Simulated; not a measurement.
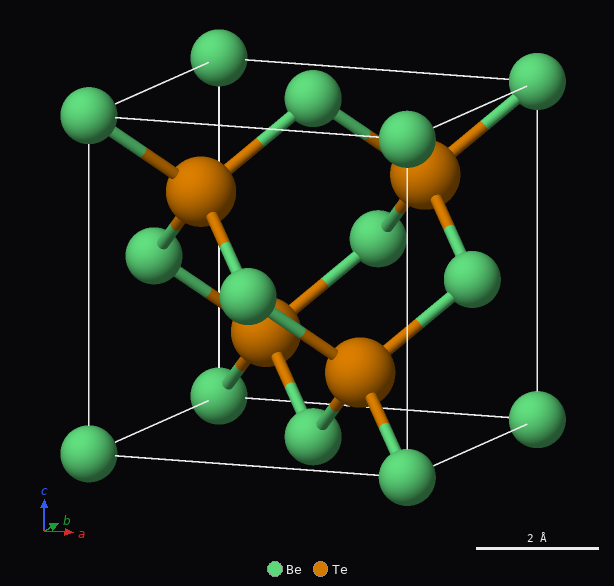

The image is a ball-and-stick drawing of a crystal, viewed slightly off an axis. The conventional unit cell is outlined; an atom on or near a face, edge or corner is repeated at each equivalent position.

Cell parameters: a = 5.657 Å, b = 5.657 Å, c = 5.657 Å, α = 90.00°, β = 90.00°, γ = 90.00°.

> Which compound is drawn?

BeTe. The cell holds 4 Be, 4 Te, counting shared atoms by their share.

> To which lattice type does it belong?

Face-centred cubic.

> Which textbook structure type do you recognise?

Zinc blende (sphalerite type).

The structure was taken from a structure as deposited in the Crystallography Open Database. Earlier steps of the study may have refined or changed the cell and positions. The program was used for an electronic-structure calculation on it.

Cost: the run behind this (2 atoms in its input) took 4.1 s (wall time) on 2 threads (processor not recorded). The program was a development build.
